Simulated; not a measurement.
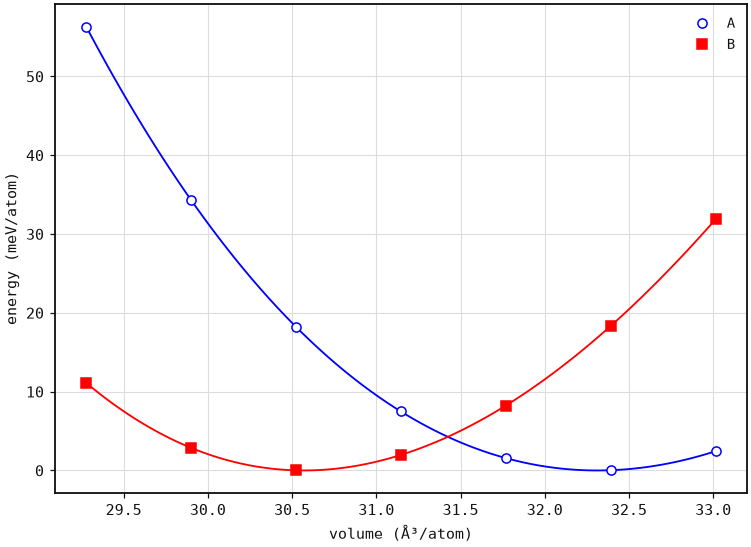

The figure compares two calculations of the energy against volume, each curve from its own zero. The first is for Te, space group R-3m (No. 166).

The cell holds 1 atom.

Method: all-electron LAPW DFT, no spin polarisation; energies at scaled volumes of the given cell, shape and fractions fixed, counted from the fit's minimum, third-order Birch-Murnaghan fit. Level: r2SCAN.

- k mesh: 9×9×9
- occupations: Fermi–Dirac
- smearing width: 0.05 eV
- potentials: all electron LAPW, scalar relativistic
- program settings: basis error eV/atom 0.001

In the second, the level changes from r2SCAN to LDA.

Which of A and B is the second calculation, and what did the change do?

Answer. B. The equilibrium volume falls from 32.31 to 30.57 Å³/atom (−5.4 %) and the bulk modulus rises from 53.4 to 60.2 GPa (+13 %).

For both, limits of the calculation: the atomic fractions, and in a volume scan the shape, are frozen while scaling, which makes layered, chain and framework solids too stiff.

V0 and the bulk modulus come from third-order Birch–Murnaghan fits.

Wall time of the runs: LDA equation of state, 33 s; r2SCAN equation of state, 42 s. They ran on one thread of Intel Xeon Platinum 8375C (Ice Lake). This isn't a like-for-like benchmark. The hosts were shared, so the times are rough. The program was a development build.
